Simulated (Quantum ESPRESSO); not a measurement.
Electronic-structure run of YSb (part 2 of 2)

YSb (Fm-3m, 2 atoms in the cell); Kohn-Sham DFT of a periodic cell, LDA, GBRV 1.5 LDA, no spin polarisation (Quantum ESPRESSO 7.5); cutoff 612.26 eV, 8×8×8 k-mesh, fermi-dirac of 0.05 eV. The structure derives from an entry of the Crystallography Open Database.

Geometry of the input (Å; fractional positions):
```
0.0000  3.0950  3.0950
3.0950  0.0000  3.0950
3.0950  3.0950  0.0000
Sb 0.0000  0.0000  0.0000
Y  0.5000  0.5000  0.5000
```

Output, continued
```
     iteration #  5     ecut=    45.00 Ry     beta= 0.50
     Davidson diagonalization with overlap
     ethr =  1.35E-06,  avg # of iterations =  2.3

     total energy              =    -277.56833718 Ry
     estimated scf accuracy    <       0.00000615 Ry

     iteration #  6     ecut=    45.00 Ry     beta= 0.50
     Davidson diagonalization with overlap
     ethr =  2.36E-08,  avg # of iterations =  4.1

     total energy              =    -277.56834284 Ry
     estimated scf accuracy    <       0.00000033 Ry

     iteration #  7     ecut=    45.00 Ry     beta= 0.50
     Davidson diagonalization with overlap
     ethr =  1.26E-09,  avg # of iterations =  2.5

     total energy              =    -277.56834292 Ry
     estimated scf accuracy    <          7.6E-09 Ry

     iteration #  8     ecut=    45.00 Ry     beta= 0.50
     Davidson diagonalization with overlap
     ethr =  2.91E-11,  avg # of iterations =  4.7

     total energy              =    -277.56834292 Ry
     estimated scf accuracy    <          3.9E-09 Ry

     iteration #  9     ecut=    45.00 Ry     beta= 0.50
     Davidson diagonalization with overlap
     ethr =  1.50E-11,  avg # of iterations =  2.1

     End of self-consistent calculation

          k = 0.0000 0.0000 0.0000 (  2085 PWs)   bands (ev):

   -32.8516 -17.9607 -17.9607 -17.9279 -17.9279 -17.9279 -12.8507 -12.8507
   -12.8507   0.0181  10.6420  10.6420  10.6420  10.9752  10.9752  10.9752
    11.6094  11.6094  13.6871  16.5510

          k = 0.0884 0.0884-0.0884 (  2040 PWs)   bands (ev):

   -32.8508 -17.9616 -17.9616 -17.9277 -17.9274 -17.9274 -12.8658 -12.8494
   -12.8494   0.1782   9.2545   9.7620   9.7620  11.2303  11.2303  11.4441
    12.6583  12.6583  14.6853  16.9909

          k = 0.1768 0.1768-0.1768 (  2033 PWs)   bands (ev):

   -32.8491 -17.9642 -17.9642 -17.9276 -17.9263 -17.9263 -12.9017 -12.8462
   -12.8462   0.6141   7.5855   8.8791   8.8791  11.6999  11.7180  11.7180
    14.2367  14.2367  15.6817  17.6230

          k = 0.2652 0.2652-0.2652 (  2039 PWs)   bands (ev):

   -32.8473 -17.9668 -17.9668 -17.9274 -17.9252 -17.9252 -12.9371 -12.8430
   -12.8430   1.1622   6.2730   8.3246   8.3246  12.2064  12.3719  12.3719
    14.4743  15.6595  15.6595  17.2578

          k =-0.3536-0.3536 0.3536 (  2036 PWs)   bands (ev):

   -32.8466 -17.9679 -17.9679 -17.9273 -17.9248 -17.9248 -12.9516 -12.8417
   -12.8417   1.4492   5.7320   8.1367   8.1367  12.7508  12.7508  12.9889
    13.2967  16.0368  16.0368  16.9486

          k = 0.1768 0.0000 0.0000 (  2029 PWs)   bands (ev):

   -32.8506 -17.9632 -17.9602 -17.9281 -17.9270 -17.9270 -12.8588 -12.8553
   -12.8553   0.2236   8.8347   9.8809   9.8809  10.6695  11.7125  12.0387
    12.0387  12.6142  15.3378  17.1640

          k = 0.2652 0.0884-0.0884 (  2034 PWs)   bands (ev):

   -32.8492 -17.9652 -17.9611 -17.9280 -17.9263 -17.9261 -12.8876 -12.8574
   -12.8505   0.5442   7.7740   9.0167   9.2715  10.8679  11.9237  12.2614
    13.1433  13.7950  16.5435  17.7002

          k = 0.3536 0.1768-0.1768 (  2036 PWs)   bands (ev):

   -32.8475 -17.9666 -17.9637 -17.9276 -17.9255 -17.9250 -12.9233 -12.8543
   -12.8490   1.0252   6.6896   8.2845   8.6295  11.3693  12.5030  12.6459
    14.2644  14.7092  16.0332  17.1300

          k =-0.2652-0.4419 0.4419 (  2039 PWs)   bands (ev):

   -32.8464 -17.9665 -17.9665 -17.9271 -17.9250 -17.9244 -12.9443 -12.8527
   -12.8480   1.3978   5.9926   8.0033   8.2529  12.0883  12.8178  12.9545
    13.9696  15.1188  15.7638  17.2998

          k =-0.1768-0.3536 0.3536 (  2035 PWs)   bands (ev):

   -32.8467 -17.9678 -17.9650 -17.9270 -17.9251 -17.9248 -12.9392 -12.8589
   -12.8420   1.3217   6.1259   8.1082   8.2093  12.3693  12.3817  12.8373
    14.2628  14.6569  16.3037  17.3211

          k =-0.0884-0.2652 0.2652 (  2037 PWs)   bands (ev):

   -32.8481 -17.9669 -17.9629 -17.9273 -17.9259 -17.9257 -12.9116 -12.8634
   -12.8400   0.8765   7.0227   8.5033   8.5467  11.7294  12.0304  12.5471
    13.5486  15.3217  15.8045  17.6600

          k = 0.0000-0.1768 0.1768 (  2027 PWs)   bands (ev):

   -32.8498 -17.9644 -17.9615 -17.9276 -17.9269 -17.9266 -12.8802 -12.8603
   -12.8430   0.4225   8.2432   9.0884   9.2358  11.2727  11.8173  12.1260
    12.3308  14.1268  15.7583  17.4682

          k = 0.3536 0.0000 0.0000 (  2020 PWs)   bands (ev):

   -32.8484 -17.9653 -17.9593 -17.9287 -17.9251 -17.9251 -12.8841 -12.8669
   -12.8669   0.6895   7.3512   9.3777   9.3777  10.0883  11.9814  13.1278
    13.1278  13.2352  16.4784  18.5110

          k = 0.4419 0.0884-0.0884 (  2037 PWs)   bands (ev):

   -32.8471 -17.9645 -17.9602 -17.9286 -17.9243 -17.9241 -12.9102 -12.8693
   -12.8688   0.9853   6.9299   8.5925   9.0184  10.4421  12.4487  13.1010
    13.5163  14.2295  15.2425  17.9343

          k =-0.1768-0.5303 0.5303 (  2044 PWs)   bands (ev):

   -32.8460 -17.9631 -17.9630 -17.9277 -17.9243 -17.9236 -12.9290 -12.8768
   -12.8630   1.2851   6.6308   7.8486   8.5717  11.0934  12.9770  13.0712
    13.9273  14.3557  15.2915  17.4995

          k =-0.0884-0.4419 0.4419 (  2041 PWs)   bands (ev):

   -32.8459 -17.9660 -17.9621 -17.9265 -17.9251 -17.9239 -12.9273 -12.8883
   -12.8519   1.3903   6.4583   7.6684   8.3054  11.9390  12.6069  12.8793
    13.8797  15.1009  15.2991  17.8088

          k = 0.0000-0.3536 0.3536 (  2029 PWs)   bands (ev):

   -32.8467 -17.9676 -17.9620 -17.9263 -17.9256 -17.9249 -12.9160 -12.8870
   -12.8423   1.2065   6.5879   7.9820   8.2879  12.0647  12.8106  12.8415
    13.0891  14.9337  16.4062  17.4597

          k = 0.5303-0.0000 0.0000 (  2048 PWs)   bands (ev):

   -32.8463 -17.9616 -17.9585 -17.9293 -17.9231 -17.9231 -12.9172 -12.8791
   -12.8791   1.0505   6.9398   9.2079   9.2079   9.6344  12.2866  13.4568
    13.4568  13.4589  14.5704  19.5264

          k =-0.0884-0.6187 0.6187 (  2047 PWs)   bands (ev):

   -32.8457 -17.9596 -17.9595 -17.9290 -17.9229 -17.9227 -12.9268 -12.8873
   -12.8781   1.1847   7.0319   8.3310   8.9770  10.1914  12.7902  13.1349
    13.3416  13.6326  14.7083  18.9322

          k = 0.0000-0.5303 0.5303 (  2045 PWs)   bands (ev):

   -32.8455 -17.9627 -17.9598 -17.9278 -17.9237 -17.9230 -12.9187 -12.9036
   -12.8668   1.3252   7.2613   7.2789   8.5914  10.9313  12.9784  13.3814
    13.4076  13.8540  15.4692  18.4511

          k =-0.7071 0.0000 0.0000 (  2044 PWs)   bands (ev):

   -32.8455 -17.9583 -17.9581 -17.9296 -17.9222 -17.9222 -12.9333 -12.8843
   -12.8843   1.1458   7.0647   9.1910   9.1910   9.4702  12.4270  12.7331
    13.3914  13.3914  14.6431  19.8721

          k = 0.3536 0.1768 0.0000 (  2036 PWs)   bands (ev):

   -32.8479 -17.9662 -17.9612 -17.9279 -17.9253 -17.9252 -12.9026 -12.8727
   -12.8486   0.8632   7.1069   8.6371   8.6956  11.0869  12.3634  12.8960
    13.0347  14.6888  16.2390  17.5275

          k =-0.2652-0.4419 0.6187 (  2041 PWs)   bands (ev):

   -32.8465 -17.9663 -17.9623 -17.9272 -17.9251 -17.9242 -12.9245 -12.8771
   -12.8506   1.2303   6.5528   8.0255   8.3633  11.5974  12.7791  12.8914
    13.6911  14.6255  16.2705  17.1660

          k =-0.1768-0.3536 0.5303 (  2036 PWs)   bands (ev):

   -32.8460 -17.9659 -17.9631 -17.9265 -17.9254 -17.9237 -12.9349 -12.8751
   -12.8538   1.4025   6.3131   7.8116   8.2391  12.2040  12.2612  13.0192
    14.3194  14.4843  15.5867  17.9624

          k =-0.1768-0.5303 0.7071 (  2051 PWs)   bands (ev):

   -32.8461 -17.9630 -17.9600 -17.9284 -17.9240 -17.9232 -12.9193 -12.8857
   -12.8687   1.1774   6.8812   8.3272   8.5039  10.8255  12.6898  13.0392
    13.4327  14.4732  14.9408  18.2146

          k =-0.0884-0.4419 0.6187 (  2045 PWs)   bands (ev):

   -32.8456 -17.9638 -17.9597 -17.9273 -17.9247 -17.9227 -12.9205 -12.8962
   -12.8686   1.3358   6.9873   7.6425   8.2583  11.4260  12.6572  13.0606
    13.5323  14.0144  16.0771  18.0091

          k = 0.0000-0.3536 0.5303 (  2040 PWs)   bands (ev):

   -32.8457 -17.9653 -17.9604 -17.9261 -17.9259 -17.9232 -12.9154 -12.9019
   -12.8592   1.3623   6.7620   7.6383   8.1976  12.1031  12.2046  13.1190
    13.3948  14.4868  16.3321  18.1283

          k =-0.7071 0.1768-0.0000 (  2044 PWs)   bands (ev):

   -32.8454 -17.9612 -17.9582 -17.9286 -17.9234 -17.9222 -12.9258 -12.8912
   -12.8801   1.2468   7.1726   8.2367   8.3082  10.7492  12.5920  13.1532
    13.3930  13.6100  15.1931  18.9829

          k =-0.7071 0.3536 0.0000 (  2048 PWs)   bands (ev):

   -32.8454 -17.9641 -17.9582 -17.9261 -17.9261 -17.9222 -12.9082 -12.9082
   -12.8759   1.3556   7.5369   7.5369   7.6782  12.2089  12.2089  12.6403
    13.3944  13.8664  17.5467  18.0228

     the Fermi energy is     9.8956 ev

!    total energy              =    -277.56834292 Ry
     estimated scf accuracy    <          6.6E-12 Ry
     smearing contrib. (-TS)   =      -0.00019078 Ry
     internal energy E=F+TS    =    -277.56815214 Ry

     The total energy is F=E-TS. E is the sum of the following terms:
     one-electron contribution =    -104.26555521 Ry
     hartree contribution      =      63.83330459 Ry
     xc contribution           =     -70.77642457 Ry
     ewald contribution        =    -166.35947697 Ry

     convergence has been achieved in   9 iterations

     Forces acting on atoms (cartesian axes, Ry/au):

     atom    1 type  1   force =    -0.00000000    0.00000000    0.00000000
     atom    2 type  2   force =     0.00000000   -0.00000000   -0.00000000

     Total force =     0.000000     Total SCF correction =     0.000000

     Computing stress (Cartesian axis) and pressure

          total   stress  (Ry/bohr**3)                   (kbar)     P=      -40.32
  -0.00027407  -0.00000000  -0.00000000          -40.32       -0.00       -0.00
  -0.00000000  -0.00027407   0.00000000           -0.00      -40.32        0.00
  -0.00000000   0.00000000  -0.00027407           -0.00        0.00      -40.32

=------------------------------------------------------------------------------=
   JOB DONE.
=------------------------------------------------------------------------------=
```

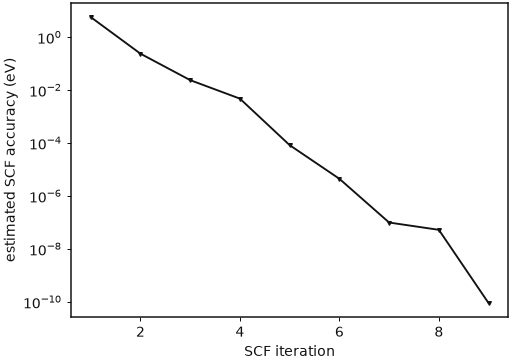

*Convergence of the self-consistent field: estimated SCF accuracy against the iteration.*

The field takes 9 iterations in all.

Run time: a run of the LDA band structure behind this (2 atoms in its input) took 42 s of wall time on 2 MPI ranks of Arm Neoverse V2. The host was shared with other jobs, which can slow a run.
